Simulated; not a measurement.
**TiAl: one change and its effect**

System: TiAl (Cm, 2 atoms in the cell).
Method of run 1: DFT PBEsol, scalar-relativistic, plane waves, PAW, no spin polarisation.

The structure derives from an entry of the Crystallography Open Database. Text and figures count atoms from 1; the logs count them from 0 in places.

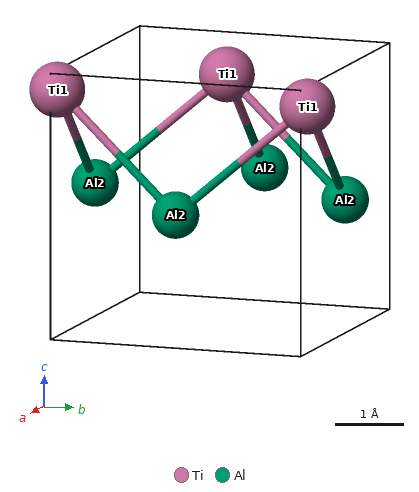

Fig. 1: The input geometry (ball-and-stick view of the cell 2 times as large as that of the calculation, set on its symmetry axes, seen slightly off an axis; atoms are numbered from 1 in the order of the input). An atom can appear more than once, as a periodic image.

**The input, run 1**
```yaml
crystal:
  lattice:
    - [2.7951585984, 0.0, 0.0]
    - [0.0, 2.7951585984, 0.0]
    - [0.0, 0.0, 4.038740475]
  atoms:
    - { symbol: Ti, position: [-0.0758926647, -0.0758926647, -0.0742805837] }
    - { symbol: Al, position: [0.5, 0.5, 0.5] }
basis:
  ecutwfc: 420
kpoints:
  mp_grid: { grid: [22, 22, 16] }
hamiltonian:
  xc: pbesol
scf:
  occupations: { method: gaussian, width: 0.15 }
output:
  forces: true
  stress: true
  eigenvalues: true
```

Launched with:
```bash
dft run input.yaml --threads 2 --pin off --max-ram 5120MiB --backend cpu --events-out ev --progress --plain --runs-dir out
```

Hardware: 2 threads of Intel Xeon @ 2.50GHz (Skylake/Cascade Lake), 192 GiB of memory available, shared host.

**Output, shortened to warnings, some set-up lines, iterations and results (run 1)**
```
Basis set: ecut = 420 eV, 617 PW (Γ), exchange–correlation on 40×40×54 points (8 copies of the dense FFT grid, shifted against one another)
Symmetry: 2 space group operations
k-points: 2037 of 7744 (time reversal used)
Initial density: superposition of atomic densities (neutral atoms: chi_scale 0, normalization atom), corrected by the library's trained network
[...]
SCF iter   1: F=—  HF=-2998.725422 eV  |F-HF|=—  |Δ(HF+E_count)|=         —  Δρ=4.79e-3  dr2=5.77e-3  ethr=1.77e-3  ⟨swp⟩=4.9  Hψ=122808  notcnv=0
SCF iter   2: F=—  HF=-2998.724009 eV  |F-HF|=—  |Δ(HF+E_count)|=   1.41e-3  Δρ=2.37e-3  dr2=1.97e-3  ethr=3.85e-5  ⟨swp⟩=1.1  Hψ=41071  notcnv=0
SCF iter   3: F=—  HF=-2998.723606 eV  |F-HF|=—  |Δ(HF+E_count)|=   4.04e-4  Δρ=5.96e-4  dr2=3.04e-4  ethr=1.32e-5  ⟨swp⟩=2.0  Hψ=31623  notcnv=0
SCF iter   4: F=—  HF=-2998.723517 eV  |F-HF|=—  |Δ(HF+E_count)|=   8.89e-5  Δρ=2.01e-4  dr2=1.56e-5  ethr=2.03e-6  ⟨swp⟩=2.0  Hψ=31276  notcnv=0
SCF iter   5: F=—  HF=-2998.723602 eV  |F-HF|=—  |Δ(HF+E_count)|=   8.52e-5  Δρ=5.81e-5  dr2=1.13e-6  ethr=1.04e-7  ⟨swp⟩=2.3  Hψ=31905  notcnv=0
SCF iter   6: F=-2998.723602 eV  HF=-2998.723602 eV  |F-HF|=4.53e-9  |Δ(HF+E_count)|=   7.84e-8  Δρ=1.15e-5  dr2=2.14e-8  ethr=6.67e-10  ⟨swp⟩=2.7  Hψ=81954  notcnv=0
SCF 1 converged in 6 iterations: F = -2998.723602 eV  dr2 = 2.14e-8
SCF converged after 6 iterations
Free energy (F): -2998.723602 eV
Harris-Foulkes:  -2998.723602 eV  (|F-HF|=4.53e-9)
Internal energy: -2998.703519 eV  (E = F + TS)
E sigma→0 (E₀):  -2998.713560 eV
Entropy (-TS):   -0.020083 eV (-10.042 meV/atom)
Fermi energy:    11.193805 eV
--- Per-component energies (eV) ---
  E_band       = -159.246921
  E_kinetic    = 299.153258
  E_local      = -1081.760116  (includes V_loc(G=0)·N_el)
  E_nonlocal   = 21.331945
  E_hartree    = 465.010089
  E_xc         = -137.400522
  E_vxc        = -152.330963  (∫ρ·V_xc dr)
  E_paw        = -1478.405965  (= ΣΔE_a)
  E_vpaw       = -175.659728  (= ΣTr[D̂ρ^β])
  E_aug_tail   = 0.000115  (compensation charges beyond the density's cutoff)
  E_ewald      = -1086.790847
  E_core_change = 0.158523  (= ΣΔE_core)
  E_smearing   = -0.020083  (= −TS)
  E_closure    = -0.000000  (closes the sum)
  Σ components = -2998.723602   (vs F -2998.723602, Δ=0.00e0)
--- Forces (eV/Å), atoms counted from 1 ---
  atom   1  Ti     1.27326550     1.27326550     2.36028105
  atom   2  Al    -1.27325446    -1.27325446    -2.36029580
  max |Σ_I F_I| component: 1.48e-5 eV/Å
--- Stress (GPa, compression-positive) ---
        5.698087       2.149295       6.081714
        2.149295       5.698087       6.081714
        6.081713       6.081713       9.848570
  P = ⅓ Tr σ = 7.0816 GPa (70.816 kbar)
```

Run 2 used a changed input.

**The two runs side by side**

```tsv
quantity	run 1	run 2
outcome	converged	converged
free energy per atom (eV)	−1499.3618	−1499.6117
energy per atom, smearing taken to zero (eV)	−1499.3568	−1499.6065
gap on the mesh (eV)	0.00	0.00
pressure (GPa)	7.08	0.59
largest force (eV/Å)	2.969	0.701
SCF iterations	6	6
irreducible k-points	2037	1197
plane waves at Γ	617	617
wall time (shared host)	42 s	24 s
```

What was changed in the input?

The change (lines with − go, lines with + come):
```diff
-    - { symbol: Ti, position: [-0.0758926647, -0.0758926647, -0.0742805837] }
+    - { symbol: Ti, position: [-0.0379463324, -0.0379463324, 0.0] }
```

With the same functional and potentials, run 2 lies 249.9 meV per atom lower. The pressure goes from 7.08 to 0.59 GPa. The largest force goes from 2.969 to 0.701 eV/Å. The number of SCF iterations is the same. The irreducible k-points go from 2037 to 1197. On the same kind of shared host run 2 took about 0.57 times as long.

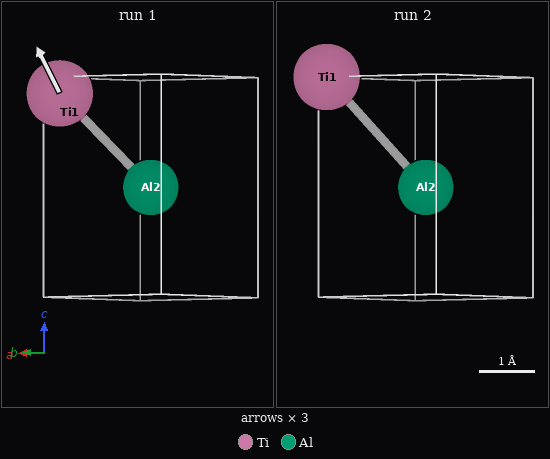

Fig. 2: The two input geometries at one scale (ball-and-stick view of the cell of the calculation, seen at an oblique angle). The white arrows on the first give the shifts of the atoms relative to the cell, magnified 3 times. Ti1 moves most: 0.34 Å. Al stays in place. The cell stays as it was. Among the contacts that change: Ti1–Al2 2.401 → 2.723 Å.

**Output, shortened to warnings, some set-up lines, iterations and results (run 2)**
```
Basis set: ecut = 420 eV, 617 PW (Γ), exchange–correlation on 40×40×54 points (8 copies of the dense FFT grid, shifted against one another)
Symmetry: 4 space group operations
k-points: 1197 of 7744 (time reversal used)
Initial density: superposition of atomic densities (neutral atoms: chi_scale 0, normalization atom), corrected by the library's trained network
[...]
SCF iter   1: F=—  HF=-2999.225019 eV  |F-HF|=—  |Δ(HF+E_count)|=         —  Δρ=4.37e-3  dr2=4.76e-3  ethr=1.77e-3  ⟨swp⟩=4.9  Hψ=71420  notcnv=0
SCF iter   2: F=—  HF=-2999.223796 eV  |F-HF|=—  |Δ(HF+E_count)|=   1.22e-3  Δρ=2.17e-3  dr2=2.02e-3  ethr=3.18e-5  ⟨swp⟩=1.4  Hψ=25720  notcnv=0
SCF iter   3: F=—  HF=-2999.223337 eV  |F-HF|=—  |Δ(HF+E_count)|=   4.59e-4  Δρ=3.79e-4  dr2=4.60e-5  ethr=1.34e-5  ⟨swp⟩=2.2  Hψ=19090  notcnv=0
SCF iter   4: F=—  HF=-2999.223390 eV  |F-HF|=—  |Δ(HF+E_count)|=   5.38e-5  Δρ=1.16e-4  dr2=4.29e-6  ethr=3.07e-7  ⟨swp⟩=2.1  Hψ=18948  notcnv=0
SCF iter   5: F=—  HF=-2999.223390 eV  |F-HF|=—  |Δ(HF+E_count)|=   3.71e-7  Δρ=2.71e-5  dr2=1.80e-7  ethr=2.86e-8  ⟨swp⟩=1.2  Hψ=14949  notcnv=0
SCF iter   6: F=-2999.223390 eV  HF=-2999.223390 eV  |F-HF|=1.41e-10  |Δ(HF+E_count)|=   3.45e-9  Δρ=3.64e-6  dr2=1.84e-9  ethr=6.67e-10  ⟨swp⟩=4.2  Hψ=40912  notcnv=0
SCF 1 converged in 6 iterations: F = -2999.223390 eV  dr2 = 1.84e-9
SCF converged after 6 iterations
Free energy (F): -2999.223390 eV
Harris-Foulkes:  -2999.223390 eV  (|F-HF|=1.41e-10)
Internal energy: -2999.202543 eV  (E = F + TS)
E sigma→0 (E₀):  -2999.212967 eV
Entropy (-TS):   -0.020847 eV (-10.423 meV/atom)
Fermi energy:    11.241985 eV
--- Per-component energies (eV) ---
  E_band       = -159.189858
  E_kinetic    = 297.515980
  E_local      = -1065.659353  (includes V_loc(G=0)·N_el)
  E_nonlocal   = 20.647414
  E_hartree    = 457.595304
  E_xc         = -137.012556
  E_vxc        = -151.844834  (∫ρ·V_xc dr)
  E_paw        = -1477.967902  (= ΣΔE_a)
  E_vpaw       = -175.039146  (= ΣTr[D̂ρ^β])
  E_aug_tail   = 0.000116  (compensation charges beyond the density's cutoff)
  E_ewald      = -1094.480069
  E_core_change = 0.158523  (= ΣΔE_core)
  E_smearing   = -0.020847  (= −TS)
  E_closure    = -0.000000  (closes the sum)
  Σ components = -2999.223390   (vs F -2999.223390, Δ=0.00e0)
--- Forces (eV/Å), atoms counted from 1 ---
  atom   1  Ti     0.49538651     0.49538651     0.00000000
  atom   2  Al    -0.49537339    -0.49537339     0.00000000
  max |Σ_I F_I| component: 1.31e-5 eV/Å
--- Stress (GPa, compression-positive) ---
        0.258519       0.380901       0.000000
        0.380901       0.258519       0.000000
        0.000000       0.000000       1.259635
  P = ⅓ Tr σ = 0.5922 GPa (5.922 kbar)
```

For run 1: The cell is under a pressure of 7.1 GPa at this level, so it is not at its volume of zero pressure.
